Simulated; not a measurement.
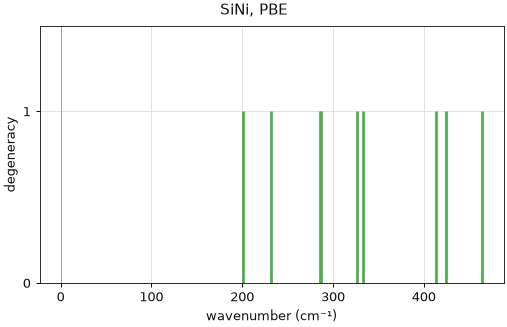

The figure shows the zone-centre optical phonon frequencies (the three acoustic modes are left out) for SiNi, space group Pmmn (No. 59).

Structure:
```xyz
4
Lattice="2.7890 0.0000 0.0000 0.0000 3.2440 0.0000 0.0000 0.0000 4.6082" Properties=species:S:1:pos:R:3 pbc="T T T"
Si    1.3945    1.6220    3.8967
Si    0.0000    0.0000    0.7114
Ni    1.3945    1.6220    1.5926
Ni    0.0000    0.0000    3.0156
```

How it was computed, with an electronic-structure code: harmonic phonon frequencies at the zone centre with atoms at rest in the given cell, without the long-range term of polar modes, the three translations left out, imaginary frequencies are negative; plane waves with PAW datasets, Γ-centred k mesh. Level: PBE, no spin polarisation.

wave cutoff 420 eV; k mesh 16×14×10; occupations Fermi–Dirac; smearing width 0.15 eV; pressure 25 GPa; phonon method linear response.

This calculation gives: highest mode 464.6 cm⁻¹ and lowest optical mode 201.1 cm⁻¹.

Now the cell is expanded by 14.7 % in volume, to 11.96 Å³/atom, with its shape relaxed. The second calculation uses k mesh 14×12×10. Predict the effect.

The highest mode falls from 464.6 to 389.6 cm⁻¹ (−16 %) and the lowest optical mode falls from 201.1 to 169.4 cm⁻¹ (−16 %). The shift of the highest mode amounts to a Grüneisen parameter of 1.28.

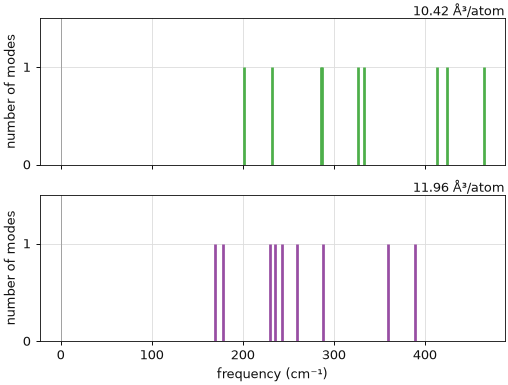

The two results together.

For both, limits of the calculation: metal sensitive to the k mesh; no spin polarisation, a magnetic state may lie lower.

Time and hardware: of two timed runs behind this (PBE phonon), the shorter took 2.3 min of wall time and the longer 2.6 min, on 2 threads of Arm Neoverse V1. Launch command: `dft run input.yaml --threads 2 --pin off --max-ram 7168MiB --backend cpu --events-out ev --progress --plain --runs-dir out`. The hosts were shared with other jobs. The program was a development build.
